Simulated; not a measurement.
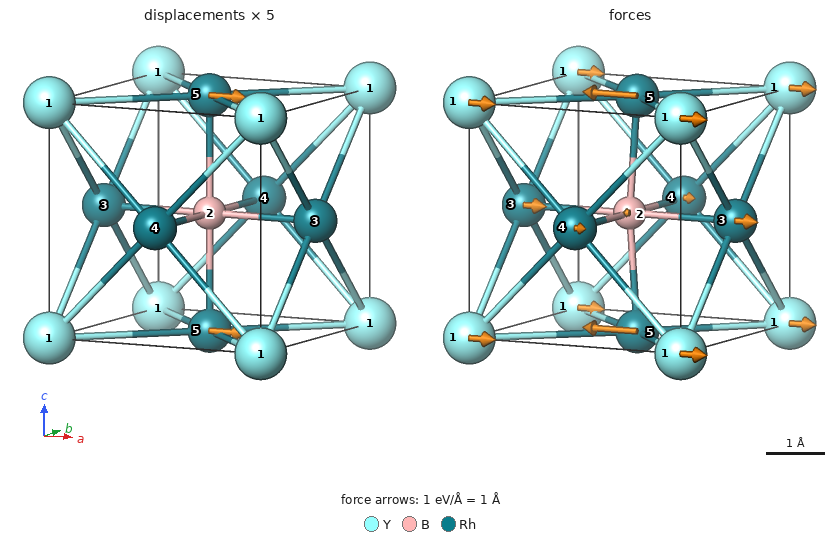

Left: crystalline YBRh$_{3}$ (set up in Pm-3m) in its unrelaxed database cell, with orange arrows for the displacements applied to it. Right: the displaced structure with the computed forces. The picture is a ball-and-stick view of the cell of the calculation, seen slightly off an axis.

All numbers below come from DFT PBE, scalar-relativistic, plane waves, PAW. Settings: plane-wave cutoff 420 eV; k-point mesh 8 × 8 × 8; occupations gaussian; smearing width 0.1 eV; no spin polarisation.

**How do the forces relate to the distortion?**

A single atom, Rh5, is moved by 0.15 Å along +a. No relaxation follows. It costs 16.2 meV per atom. Pressure: 5.0 GPa before, 5.5 GPa after. The principal stresses (compression positive) are 6.1 GPa along a, 5.4 GPa along b, 5.2 GPa along c. The largest force is 1.1 eV/Å, on Rh5, along −a. The forces mostly point back along the displacements (cosine −0.82). Some distances before and after: Rh–Y 2.944 → 2.840 to 3.052 Å, B–Rh 2.082 → 2.082 to 2.087 Å. The space group (tolerance 0.01 Å) goes from Pm-3m (No. 221) to Pmm2 (No. 25).

Run times: of two timed runs behind this (PBE single point; inputs of 5 atoms), the shorter took 10 s of wall time and the longer 44 s, on one thread (processor not recorded). The program was a development build.
